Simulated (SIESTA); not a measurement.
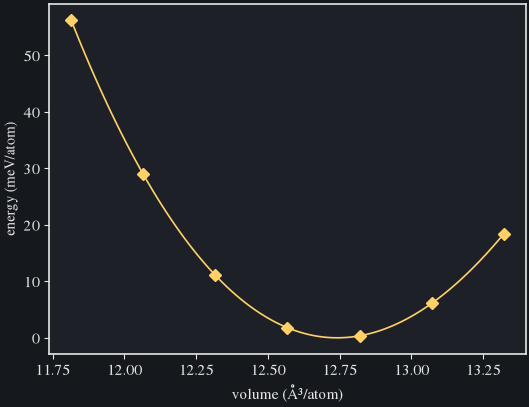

Plotted: energy against volume for HfC, space group Fm-3m (No. 225).

Structure:
```
CELL_PARAMETERS angstrom
0.00000 2.32500 2.32500
2.32500 0.00000 2.32500
2.32500 2.32500 0.00000
ATOMIC_POSITIONS crystal
Hf 0.50000 0.50000 0.50000
C 0.00000 0.00000 0.00000
```

How it was computed, with SIESTA 5.4.2: DFT in numerical atomic orbitals with pseudopotentials, no spin polarisation; energies at scaled volumes of the given cell, shape and fractions fixed, counted from the fit's minimum, third-order Birch-Murnaghan fit. Level: PBE.

```csv
setting,value
k mesh,10×10×10
occupations,Fermi–Dirac
smearing width,0.05 eV
potentials,"PseudoDojo 0.4 standard, converted to PSML, two zetas on semicore shells"
program settings,"basis DZP, mesh cutoff 800 Ry"
```

From this curve and the settings, what does the calculation give for the pressure at the same points?

The pressure falls from 20.59 GPa at volume 11.81 Å³/atom to −9.86 GPa at 13.32 Å³/atom, and changes sign near 12.74 Å³/atom.

| volume (Å³/atom) | pressure (GPa) |
| --- | --- |
| 11.81 | 20.59 |
| 12.07 | 14.36 |
| 12.32 | 8.62 |
| 12.57 | 3.33 |
| 12.82 | −1.43 |
| 13.07 | −5.82 |
| 13.32 | −9.86 |

Caveats: mulliken charges mean little with such far-reaching orbitals; short basis over semicore shells.

Run time: the PBE equation of state behind this (2 atoms in its input) took 9.6 min of wall time on one thread of Arm Neoverse V1. The host was shared, so the time is rough.
